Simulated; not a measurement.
Na₁₅F₁₇: several calculations on one system

**1. Relaxation**

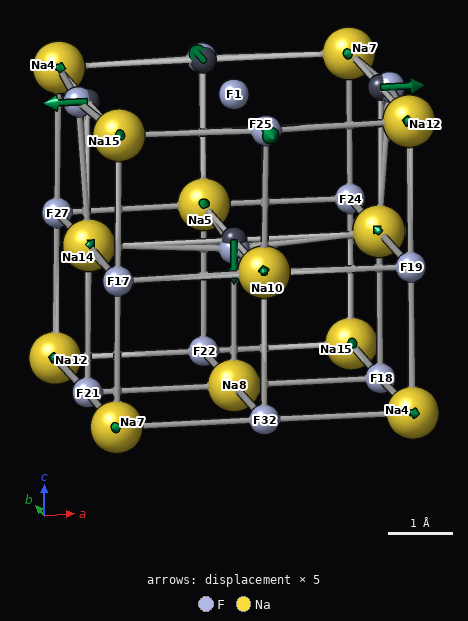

A relaxation of a defect cell of composition Na$_{15}$F$_{17}$. The starting structure is drawn faded, the final one solid; green arrows show the displacements, magnified 5 times.

A ball-and-stick model of the atoms within 4.2 Å of the atom that moves most (axes of the conventional cell (2 times the calculation's cell)), seen slightly off an axis. Lengths and directions refer to the drawn axes.

Case: F on a Na site (a), charge +0, atoms relaxed at the host's cell.

Theory: DFT PBE, scalar-relativistic, plane waves, PAW.

The input:
```yaml
crystal:
  lattice:
    - [-4.6999823628, 4.6999823628, 4.6999823628]
    - [4.6999823628, -4.6999823628, 4.6999823628]
    - [4.6999823628, 4.6999823628, -4.6999823628]
  atoms:
    - { symbol: F, position: [0.0, 0.25, 0.75] }
    - { symbol: Na, position: [0.0, 0.5, 0.5] }
    - { symbol: Na, position: [0.0, 0.75, 0.25] }
    - { symbol: Na, position: [0.25, 0.0, 0.75] }
    - { symbol: Na, position: [0.0, 0.0, 0.0] }
    - { symbol: Na, position: [0.25, 0.25, 0.5] }
    - { symbol: Na, position: [0.25, 0.5, 0.25] }
    - { symbol: Na, position: [0.5, 0.75, 0.75] }
    - { symbol: Na, position: [0.25, 0.75, 0.0] }
    - { symbol: Na, position: [0.5, 0.0, 0.5] }
    - { symbol: Na, position: [0.5, 0.25, 0.25] }
    - { symbol: Na, position: [0.75, 0.5, 0.75] }
    - { symbol: Na, position: [0.5, 0.5, 0.0] }
    - { symbol: Na, position: [0.75, 0.75, 0.5] }
    - { symbol: Na, position: [0.75, 0.0, 0.25] }
    - { symbol: Na, position: [0.75, 0.25, 0.0] }
    - { symbol: F, position: [0.5, 0.75, 0.25] }
    - { symbol: F, position: [0.5, 0.0, 0.0] }
    - { symbol: F, position: [0.5, 0.25, 0.75] }
    - { symbol: F, position: [0.75, 0.5, 0.25] }
    - { symbol: F, position: [0.5, 0.5, 0.5] }
    - { symbol: F, position: [0.75, 0.75, 0.0] }
    - { symbol: F, position: [0.75, 0.0, 0.75] }
    - { symbol: F, position: [0.0, 0.25, 0.25] }
    - { symbol: F, position: [0.75, 0.25, 0.5] }
    - { symbol: F, position: [0.0, 0.5, 0.0] }
    - { symbol: F, position: [0.0, 0.75, 0.75] }
    - { symbol: F, position: [0.25, 0.0, 0.25] }
    - { symbol: F, position: [0.0, 0.0, 0.5] }
    - { symbol: F, position: [0.25, 0.25, 0.0] }
    - { symbol: F, position: [0.25, 0.5, 0.75] }
    - { symbol: F, position: [0.25, 0.75, 0.5] }
  host:
    lattice:
      - [0.0, 2.3499911814, 2.3499911814]
      - [2.3499911814, 0.0, 2.3499911814]
      - [2.3499911814, 2.3499911814, 0.0]
    atoms:
      - { symbol: Na, position: [0.0, 0.0, 0.0] }
      - { symbol: F, position: [0.5, 0.5, 0.5] }
basis:
  ecutwfc: 420
  xc_grid: 2
kpoints:
  mp_grid: { grid: [2, 2, 2], shift: [0.5, 0.5, 0.5] }
hamiltonian:
  xc: pbe
scf:
  occupations: { method: gaussian, width: 0.01 }
output:
  forces: true
  stress: false
  eigenvalues: true
  charged_corrections:
    defect_position: [0.0, 0.25, 0.75]
    epsilon: [[5.6239, 0.0, 0.0], [0.0, 5.6239, 0.0], [0.0, 0.0, 5.6239]]
  write_density: true
  write_potential: true
  elf: true
  volumetric_format: npy
relax:
  adjacent_minimum: "off"
  f_tol: 0.025
  max_steps: 45
```

Command:
```bash
dft run input.yaml --threads 4 --pin off --max-ram 6144MiB --backend cpu --events-out ev --progress --plain --runs-dir out
```

Atoms of which element are displaced furthest, and by how much?

Fluorine: up to 0.15 Å, against 0.03 Å for sodium.

What did the optimiser do to the structure, and how much energy did it gain?

The energy falls by 0.347 eV per cell of the calculation in 2 accepted moves (3 points after the start). Largest force component: 0.65 eV/Å at the start, 0.024 eV/Å at the end. 1 step only repeated the SCF at the same geometry. The largest moves, 0.15 Å, are those of F23, F25, F26, F29, F30 and F31. F23 goes along −c. Largest moves by element: F 0.15 Å, Na 0.03 Å. The cell doesn't change. Some distances before and after: Na8–F23 2.350 → 2.202 Å, Na10–Na12 3.323 → 3.288 Å, Na10–F32 2.350 → 2.375 Å, Na10–F23 2.350 → 2.332 Å. Bond angles that change, for instance: Na5–F23–Na10 180.0° → 171.5°, Na5–F23–Na8 90.0° → 94.2°. The run took 19 s on 4 threads of Arm Neoverse V1, on a shared host, peak memory 0.91 GiB.

Limits of the set-up: the k-point mesh may be coarse for a cell with partly filled bands; the periodic images lie only 8.1 Å apart, so the values are limited by the cell's size.

**2. Relaxation**

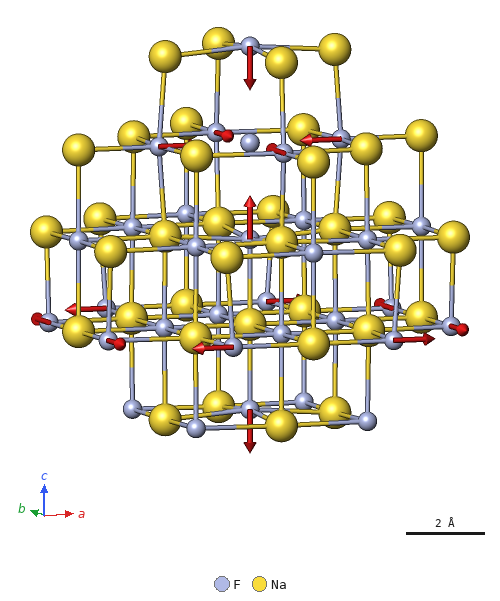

This is a relaxation of a defect cell of composition Na15F17 (cell charge +1). The starting structure is drawn; red arrows show the displacements, 10 times their true length.

The picture is a ball-and-stick view of the atoms within 5.8 Å of the atom that moves most (axes of the conventional cell (2 times the calculation's cell)), seen slightly off an axis. Lengths and directions refer to the drawn axes.

Case: F on a Na site (a), charge +1, atoms relaxed at the host's cell.

Method: DFT PBE, scalar-relativistic, plane waves, PAW. (plane-wave cutoff 420 eV; k-point mesh 2 × 2 × 2; occupations gaussian; smearing width 0.01 eV; mesh shifted by (0.5, 0.5, 0.5); collinear spin; atoms relaxed in a fixed cell; force threshold 0.025 eV/Å; at most 45 steps)

### Atoms of which element are displaced furthest, and by how much?

Fluorine: up to 0.11 Å, against 0.02 Å for sodium.

### What did the optimiser do to the structure, and how much energy did it gain?

After 3 geometry steps the energy has fallen by 0.103 eV per cell of the calculation. Largest force component: 0.3 eV/Å at the start, 0.0081 eV/Å at the end. The largest moves, 0.11 Å, are those of F atoms. By element the largest moves are F 0.11 Å, Na 0.02 Å. The lattice vectors keep their values. Near-neighbour distances that change, for instance: F–Na 2.202 → 2.317 Å, Na–Na 3.288 → 3.310 Å, F–Na 2.375 → 2.360 Å, F–Na 2.332 → 2.341 Å. Among the angles between lasting bonds that change: Na–F–Na 171.5° → 177.9°, F–Na–F 98.5° → 92.1°, F–Na–F 175.2° → 178.7°.

Limits of the set-up: the periodic images lie only 8.1 Å apart, so the values are limited by the cell's size; the cell is charged, on a uniform background, and energies carry no finite-size correction.

**3. Defect**

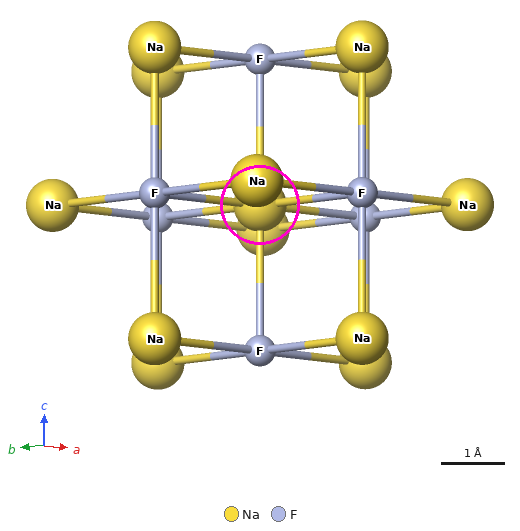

Perfect NaF. A ball-and-stick model of the atoms within 3.8 Å of one point, seen from a free direction.

All numbers below come from DFT PBE, scalar-relativistic, plane waves, PAW. (plane-wave cutoff 420 eV; k-point mesh 2 × 2 × 2; occupations gaussian; smearing width 0.01 eV; mesh shifted by (0.5, 0.5, 0.5); collinear spin) The cell is small and the k-mesh coarse, so the numbers are rough. A uniform background neutralises the charged cell. The axes drawn are those of the host's conventional cell.

A sodium atom is replaced by fluorine at the ringed place, in charge state +1. The supercell has 32 sites, and the atoms are relaxed at the host's cell.

Question: How do the neighbours respond?

Answer: In the host the Na atom has 6 F at 2.35 Å; the F atom ends with 6 F at 2.38 Å. Of the host's atoms, a fluorine atom moves furthest from its site, by 0.03 Å. The cell's net moment is 3.00 μB.

The relaxed defect, seen from the same direction:

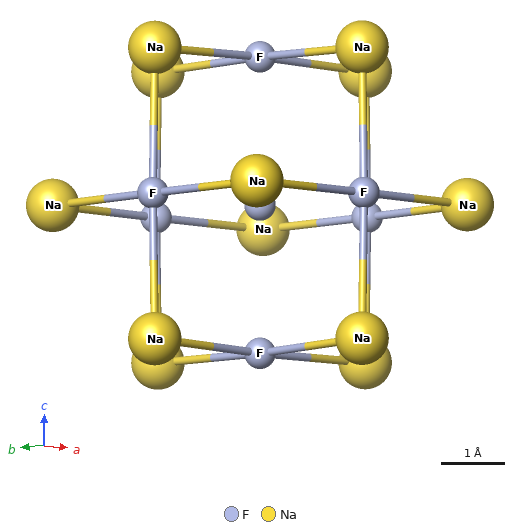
